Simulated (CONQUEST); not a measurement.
## In: band-structure run

- system: In (P6₃/mmc, 4 atoms in the cell)
- method: Kohn-Sham DFT of a periodic cell, LDA, PseudoDojo NC LDA, spin-polarised (CONQUEST 1.3)

The structure derives from a Materials Project entry.

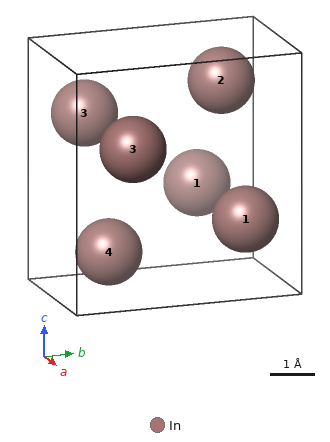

The structure (spheres-only view of the cell of the calculation, seen slightly off an axis; atoms are numbered from 1 in the order of the input).

Summary

- outcome: converged
- space group (tolerance 0.01 Å): P6₃/mmc (194)
- electrons treated: 52
- Fermi energy of the self-consistent step: −4.480 eV
- gap on the band path: 0.00 eV
- net moment of the cell: 0.00 μB
- hardware: 1 thread of AMD EPYC (Zen 5), 16 GiB of memory available, shared host
- wall time: 5.7 s
- peak memory: 0.47 GiB

Points of doubt noted for this run: small atomic basis.

Input
```
IO.Title In
IO.Coordinates coords.dat
IO.FractionalAtomicCoords F
IO.Iprint 2
IO.Iprint_init 1
General.NumberOfSpecies 2
General.PseudopotentialType hamann
AtomMove.TypeOfRun static
AtomMove.FullStress T
Grid.GridCutoff 80
DM.SolutionMethod diagon
Diag.MPMesh F
Diag.kT 0.00734986
minE.SCTolerance 1e-6
Diag.SmearingType 1
Diag.MPOrder 1
SC.MaxIters 100
Spin.SpinPolarised T
Spin.FixSpin F
SC.LinearMixingFactor 0.3
SC.MaxPulay 8
minE.SelfConsistent F
General.LoadRho T
Diag.KspaceLines T
Diag.NumKptLines 12
Diag.NumKpts 8
IO.writeDOS T
%block ChemicalSpeciesLabel
1 114.820 In_1
2 114.820 In_2
%endblock
%block In_1
Atom.SpinNeUp 6.7500
Atom.SpinNeDn 6.2500
%endblock
%block In_2
Atom.SpinNeUp 6.3750
Atom.SpinNeDn 6.6250
%endblock
%block Diag.KpointLines
0.000000 0.000000 0.000000
0.500000 0.000000 0.000000
0.500000 0.000000 0.000000
0.500000 0.500000 0.000000
0.500000 0.500000 0.000000
0.000000 0.500000 0.000000
0.000000 0.500000 0.000000
0.000000 0.000000 0.000000
0.000000 0.000000 0.000000
0.000000 0.000000 0.500000
0.000000 0.000000 0.500000
0.500000 0.000000 0.500000
0.500000 0.000000 0.500000
0.500000 0.500000 0.500000
0.500000 0.500000 0.500000
0.000000 0.500000 0.500000
0.000000 0.500000 0.500000
0.000000 0.000000 0.500000
0.000000 0.500000 0.000000
0.000000 0.500000 0.500000
0.500000 0.000000 0.500000
0.500000 0.000000 0.000000
0.500000 0.500000 0.000000
0.500000 0.500000 0.500000
%endblock
```

Run as:
```bash
Conquest (self-consistent run, then this one in the same folder)
```

Log
```
Simulation cell dimensions:     6.3032 a0 x    10.4108 a0 x    10.9174 a0

      Atomic coordinates (a0)
         Atom         X         Y         Z  Species
            1    0.0000    7.8081    3.6391        1
            2    3.1516    7.8081    9.0978        2
            3    0.0000    2.6027    7.2783        1
            4    3.1516    2.6027    1.8196        2
    Using
        This calculation includes non-local pseudopotentials,
         with a maximum core radius of      8.31263461

    Job title: In
    Job to be run: static calculation

    Ground state search:
      Support functions represented with PAO basis
      1:1 PAO to SF mapping
      Spin-polarised electrons; population difference free
      Solving for the K matrix using diagonalisation
      Using order  1 Methfessel-Paxton smearing

    Integration grid size:     32 x   48 x   48

    Integration grid spacing:  0.197 a0 x 0.217 a0 x 0.227 a0

    Number of species:  2
    --------------------------------------------------------
    |   #  mass (au)  Charge (e)  SF Rad (a0)  NSF  Label  |
    --------------------------------------------------------
    |   1    114.820      13.000        8.643   13  In_1   |
    |   2    114.820      13.000        8.643   13  In_2   |
    --------------------------------------------------------

    LibXC version:  6. 2. 2
    Using the LDA functional Slater exchange
    Using the LDA functional Perdew & Wang

           radial cut-off to be used is taken to be max PAO cut-off radius for this species:    8.312635

           greatest ang. mom. for making density from PAOs:  2

           radial cut-off to be used is taken to be max PAO cut-off radius for this species:    8.312635

           greatest ang. mom. for making density from PAOs:  2
    Minimum blocs/proc is     1152. Maximum blocs/proc is     1152
    set_atom_dens: In set_atomic_density, electrons (spin=1):      26.250000000000
    set_atom_dens: In set_atomic_density, electrons (spin=2):      25.750000000000
 matrix_size & matrix_size_padH =           52          52

    Screened ion int: energy:    -202.230517731964 Ha

          Harris-Foulkes Energy            :      -264.947401396348425 Ha
          GroundState Energy (kT --> 0)    :      -264.947418390912333 Ha
          Free Energy (E-TS)               :      -264.947426888194229 Ha
          DFT Total Energy                 :      -264.858738140974879 Ha
          Total number of electrons        :        52.000051375572767
          Number of electrons spin up      :        26.000734506300322
          Number of electrons spin down    :        25.999316869272441
          Spin polarisation (NeUP - NeDN)  :         0.001417637027881
      | Number of electrons (u/d)=        26.000735       25.999317
      |* band energy as 2Tr[K.H] =       -31.230285613152667 Ha
      |  screened ion-ion energy =      -202.230517731964198 Ha
      |  Ha correction           =         1.231003392632379 Ha
      |  XC correction           =       -32.717601443863963 Ha
      | GS Energy with kT -> 0   =      -264.947418390912333 Ha
      | Free Energy as E-TS      =      -264.947426888194229 Ha
      |* Harris-Foulkes energy   =      -264.947401396348425 Ha
      |* DFT total energy        =      -264.858738140974879 Ha
      |  estimated accuracy      =        -0.088663255373547 Ha
    get_E_and_F: Change in energy during last step of electronic optimisation:  0.00000E+00

    BIBLIOGRAPHY: Please consider citing the following references in the conquest.bib file

    CONQUEST:         Bowler2002pt, Miyazaki2004, Nakata2020
    Basis:            Bowler2019
    DM:               Bowler:2006xr
    Pseudopotentials: Hamann2013, Bowler2019
    XC references from LibXC:
      P. A. M. Dirac.,  Math. Proc. Cambridge Philos. Soc. 26, 376 (1930)
```

File coords.dat
```
    6.3031527308     0.0000000000     0.0000000000
    0.0000000000    10.4107713002     0.0000000000
    0.0000000000     0.0000000000    10.9173807771
4
  0.0000000000   7.8080784752   3.6391269221 1 T T T
  3.1515763654   7.8080784752   9.0978173106 2 T T T
  0.0000000000   2.6026928251   7.2782538550 1 T T T
  3.1515763654   2.6026928251   1.8195634665 2 T T T
```
